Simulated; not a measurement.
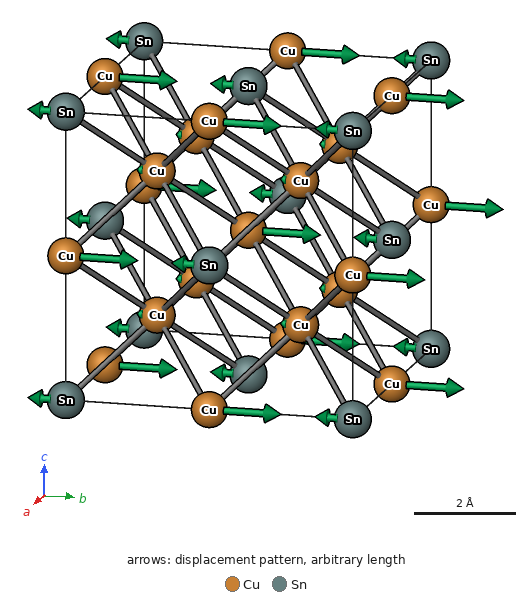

Phonons of solid Cu3Sn relaxed at 18 GPa, at the zone centre. The optical levels lie at 161 (×3), 168 (×3), 224 (×3) cm⁻¹. One mode is drawn. Displacements are drawn as green arrows; their common scale and sign are arbitrary. Style: ball-and-stick. Shown: the conventional cell (4 times the calculation's cell), slightly off an axis. Lengths and directions refer to the drawn axes.

These are results of DFT PBE, scalar-relativistic, plane waves, PAW, not measurements. Set-up: plane-wave cutoff 420 eV; k-point mesh 12 × 12 × 12; occupations fermi dirac; smearing width 0.15 eV; target pressure 18 GPa; no spin polarisation.

The frequencies depend somewhat on the k-mesh and the smearing.

Question: To which level does it belong?

Answer: The level at 161 cm⁻¹. This is the T₁u mode (triply degenerate; one member of the set is drawn), the lowest optical level, infrared-active by symmetry. The Cu (4b) sublattice moves against the Sn and Cu (8c) sublattices, along b; the kinetic energy is shared as Cu 76 %, Sn 24 %. In this calculation the crystal has no gap, so free carriers would screen its infrared response.

Cost: the PBE phonon run behind this took 3.1 min of wall time on one thread of Arm Neoverse V1, with a peak memory of 1.4 GiB. The command was `dft run input.yaml --threads 1 --pin off --max-ram 3072MiB --backend cpu --events-out ev --progress --plain --runs-dir out`. The host was shared, so the time is rough. The program was a development build.
